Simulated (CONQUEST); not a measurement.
# Single-point calculation of CdSe

The run: single-point calculation of CdSe (P1, 4 atoms in the cell). Method and program: Kohn-Sham DFT of a periodic cell, PBE, PseudoDojo NC PBE, no spin polarisation (CONQUEST 1.3).

The structure derives from a Materials Project entry. It belongs to a series of runs on one base structure; here: atoms moved at random by about 0.05 A.

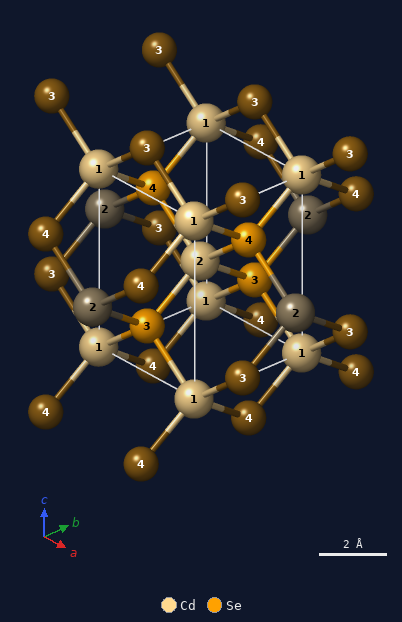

The structure as given in the input (ball-and-stick view of the cell of the calculation, seen at an oblique angle; neighbours outside the cell are drawn fainter; atoms are numbered from 1 in the order of the input). Near neighbours in the crystal (not all of them lie inside the picture): Cd has 4 Se at 2.57 to 2.72 Å; Se has 4 Cd at 2.57 to 2.72 Å.

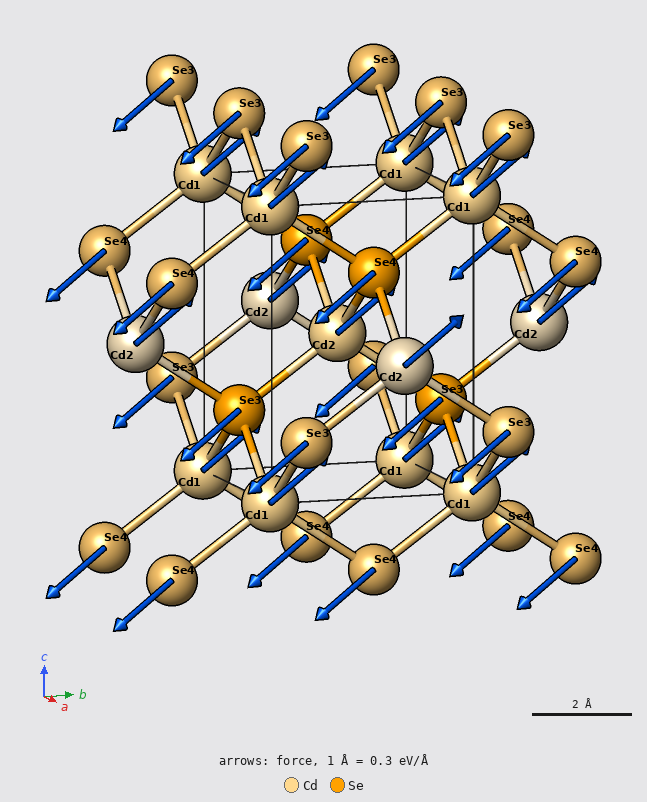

Forces on the atoms as blue arrows (ball-and-stick view of the cell of the calculation, seen slightly off an axis; neighbours outside the cell are drawn fainter; atoms are numbered from 1 in the order of the input). The largest act on Se3, Se4 (0.55 eV/Å); Cd1, Cd2 (0.55 eV/Å). The geometry is not a stationary point of this energy.

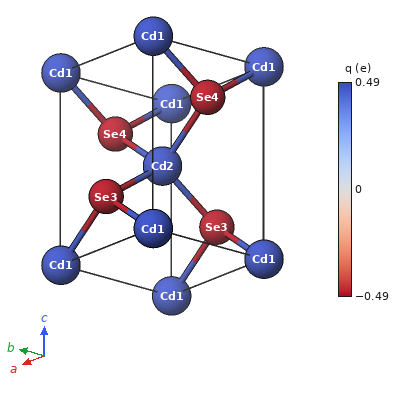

Mulliken charges, as the colour of each atom (ball-and-stick view of the cell of the calculation, seen at an oblique angle; atoms are numbered from 1 in the order of the input). By element: Cd +0.47 and Se −0.47 e.

The input and output of the run follow.

Input file
```
IO.Title CdSe
IO.Coordinates coords.dat
IO.FractionalAtomicCoords T
IO.Iprint 2
IO.Iprint_init 1
General.NumberOfSpecies 2
General.PseudopotentialType hamann
AtomMove.TypeOfRun static
AtomMove.FullStress T
Grid.GridCutoff 300
DM.SolutionMethod diagon
Diag.MPMesh T
Diag.GammaCentred T
Diag.MPMeshX 6
Diag.MPMeshY 6
Diag.MPMeshZ 5
Diag.kT 0.00183747
minE.SCTolerance 1e-6
SC.MaxIters 100
IO.AtomChargeOutput T
%block ChemicalSpeciesLabel
1 112.410 Cd
2 78.960 Se
%endblock
```

Launch command:
```bash
Conquest
```

The program's output
```
Simulation cell dimensions:     8.2052 a0 x     8.2052 a0 x    11.6039 a0

      Atomic coordinates (a0)
         Atom         X         Y         Z  Species
            1    0.0401    8.1306    0.0157        1
            2    4.1427    4.0280    5.8176        1
            3    4.0598    0.0660    3.0004        2
            4    8.1624    4.1686    8.8024        2

         Monkhorst-Pack mesh:   6 x   6 x   5 gamma-centred
        This calculation includes non-local pseudopotentials,
         with a maximum core radius of      6.68472097

    Job title: CdSe
    Job to be run: static calculation

    Ground state search:
      Support functions represented with PAO basis
      1:1 PAO to SF mapping
      Non-spin-polarised electrons
      Solving for the K matrix using diagonalisation
      Using Fermi-Dirac smearing

    Integration grid size:     64 x   64 x   96

    Integration grid spacing:  0.128 a0 x 0.128 a0 x 0.121 a0

    Number of species:  2
    --------------------------------------------------------
    |   #  mass (au)  Charge (e)  SF Rad (a0)  NSF  Label  |
    --------------------------------------------------------
    |   1    112.410      20.000        6.923   19  Cd     |
    |   2     78.960      16.000        6.539   18  Se     |
    --------------------------------------------------------
          SCF tolerance:                 0.00000100
          SCF iterations:               100

    The functional used will be GGA PBE96

           radial cut-off to be used is taken to be max PAO cut-off radius for this species:    6.684721

           greatest ang. mom. for making density from PAOs:  2

           radial cut-off to be used is taken to be max PAO cut-off radius for this species:    6.366323

           greatest ang. mom. for making density from PAOs:  2
    Minimum blocs/proc is     6144. Maximum blocs/proc is     6144
    set_atom_dens: In set_atomic_density, electrons :      72.000000000000
 matrix_size & matrix_size_padH =           74          74

    Screened ion int: energy:    -475.335541024253 Ha

    new_SC_potl: Starting.  Tolerance:  0.10000E-05

    PulayMixSC: Starting Pulay mixing, A_up =  0.500 A_dn =  0.500
    PulayMixSC: Spin non-polarised calculation.
          Harris-Foulkes Energy            :      -593.212151752054979 Ha
          (TS=0 as O(N) or entropic contribution is negligible)
          DFT Total Energy                 :      -593.150633431098413 Ha
          Total number of electrons        :        72.000000000001336
    PulayMixSC: Pulay iteration     1 residual:              0.12570E-02
          Harris-Foulkes Energy            :      -593.185914328851140 Ha
          GroundState Energy (E-(1/2)TS)   :      -593.185914888364209 Ha
          Free Energy (E-TS)               :      -593.185915447877164 Ha
          DFT Total Energy                 :      -593.183264382900234 Ha
          Total number of electrons        :        72.000026159646367
    PulayMixSC: Pulay iteration     2 residual:              0.52149E-03
          Harris-Foulkes Energy            :      -593.184646644587701 Ha
          GroundState Energy (E-(1/2)TS)   :      -593.184646888573297 Ha
          Free Energy (E-TS)               :      -593.184647132558780 Ha
          DFT Total Energy                 :      -593.184473899388763 Ha
          Total number of electrons        :        72.000038551327251
    PulayMixSC: Pulay iteration     3 residual:              0.23587E-03
          Harris-Foulkes Energy            :      -593.184502169972916 Ha
          GroundState Energy (E-(1/2)TS)   :      -593.184502469448489 Ha
          Free Energy (E-TS)               :      -593.184502768923949 Ha
          DFT Total Energy                 :      -593.184500643253841 Ha
          Total number of electrons        :        72.000055831493526
    PulayMixSC: Pulay iteration     4 residual:              0.17168E-04
          Harris-Foulkes Energy            :      -593.184501326340410 Ha
          GroundState Energy (E-(1/2)TS)   :      -593.184501621047843 Ha
          Free Energy (E-TS)               :      -593.184501915755277 Ha
          DFT Total Energy                 :      -593.184501272909074 Ha
          Total number of electrons        :        72.000054899951962
    PulayMixSC: Pulay iteration     5 residual:              0.64716E-05
          Harris-Foulkes Energy            :      -593.184501252266273 Ha
          GroundState Energy (E-(1/2)TS)   :      -593.184501545540229 Ha
          Free Energy (E-TS)               :      -593.184501838814299 Ha
          DFT Total Energy                 :      -593.184501251662368 Ha
          Total number of electrons        :        72.000056160267178
    PulayMixSC: Pulay iteration     6 residual:              0.24446E-06
    PulayMixSC: Reached SCF tolerance of  0.24446E-06 after      6 iterations
      | Number of electrons      =        72.000056
      |* band energy as 2Tr[K.H] =       -98.651117157455289 Ha
      |  screened ion-ion energy =      -475.335541024253473 Ha
      |  Ha correction           =         1.502314708322077 Ha
      |  XC correction           =       -20.700158941480513 Ha
      | GS Energy as E-(1/2)TS   =      -593.184501545540229 Ha
      | Free Energy as E-TS      =      -593.184501838814299 Ha
      |* Harris-Foulkes energy   =      -593.184501252266273 Ha
      |* DFT total energy        =      -593.184501251662368 Ha
      |  estimated accuracy      =        -0.000000000603904 Ha

    force: Forces on atoms (Ha/a0)
    force:  Atom   X              Y              Z
    force:     1  -0.0036397532   0.0087016608   0.0051726864
    force:     2  -0.0036397532   0.0087016608   0.0051726864
    force:     3   0.0036717280  -0.0086729640  -0.0052014137
    force:     4   0.0036717280  -0.0086729640  -0.0052014137

    force: Maximum force :        0.00870166(Ha/a0) on atom         2 in y direction
    force: Force Residual:        0.01075825 Ha/a0
    force: Total stress:         -1.27348462    -0.07558873    -0.68505065 GPa
                            -0.07558873    -3.22325345    -1.49154068
                            -0.68505065    -1.49154068    -2.26941780
    force: Average pressure:      2.25538529 GPa

    force: Finished force
    get_E_and_F: Change in energy during last step of electronic optimisation:  0.74074E-07

    BIBLIOGRAPHY: Please consider citing the following references in the conquest.bib file

    CONQUEST:         Bowler2002pt, Miyazaki2004, Nakata2020
    Basis:            Bowler2019
    DM:               Bowler:2006xr
    Pseudopotentials: Hamann2013, Bowler2019
    XC functional:    Perdew1996
```

Results in brief

- outcome: converged
- space group (tolerance 0.01 Å): P1 (1)
- electrons treated: 72
- free energy: −16141.3726 eV
- Fermi energy: −4.588 eV
- gap on the k-point mesh: 0.66 eV
- pressure: 2.26 GPa
- largest force (length of the vector): 0.553 eV/Å
- hardware: 1 thread of AMD EPYC (Zen 3), 192 GiB of memory available, shared host
- wall time: 85 s
- peak memory: 1.7 GiB
